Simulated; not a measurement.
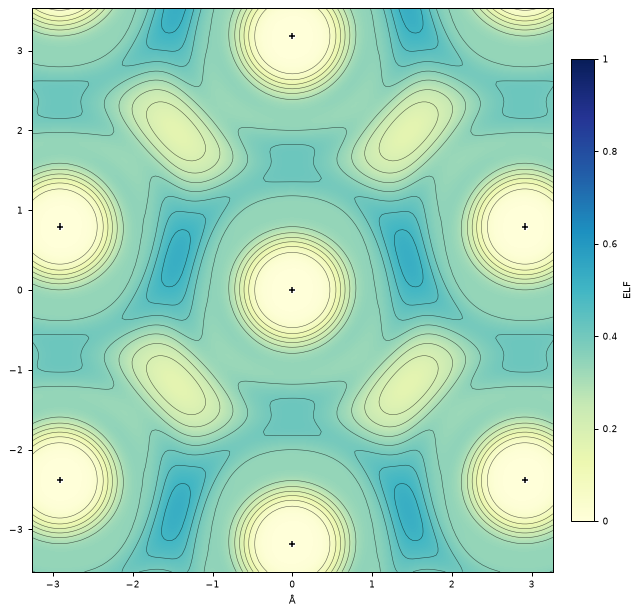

The electron localisation function on a plane through atoms (crosses mark nuclei in the plane).

Method: DFT, LDA, PAW with the program's default frozen-core files, scalar-relativistic.

Candidates:
A. CoO, a = 2.96 Å, b = 2.96 Å, c = 4.21 Å, α = 90.00°, β = 90.00°, γ = 90.00°. Space group I4/mmm; changed on purpose from its base cell (equal xx and yy strain of -2 %, PAW files); computed pressure about −13 GPa in this cell; spin-polarised.
B. Sn, a = 5.83 Å, b = 5.83 Å, c = 3.18 Å, α = 90.00°, β = 90.00°, γ = 90.00°. Space group I4₁/amd.
C. CsCl, a = 5.01 Å, b = 5.01 Å, c = 11.92 Å, α = 90.00°, β = 90.00°, γ = 120.00°. Space group R-3m; changed on purpose from its base cell (equal xy, yz and zx shear strains of -2 %, PAW files).

Which system is this?

Candidate B: Sn on the (100) plane of the conventional cell, which holds Sn. Sn–Sn (3.02 Å): the ELF reaches about 0.55 near the midpoint. Sn–Sn (3.18 Å): the ELF is about 0.40 at the midpoint.

Run times: 3 timed runs behind this (inputs of 2 atoms) took 4 to 50 s of wall time each, on one thread of Arm Neoverse V2. Launch command: `dft run input.yaml --threads 1 --pin off --max-ram 3072MiB --backend cpu --events-out ev --progress --plain --runs-dir out`. The hosts were shared, so the times are rough. The program was a development build.
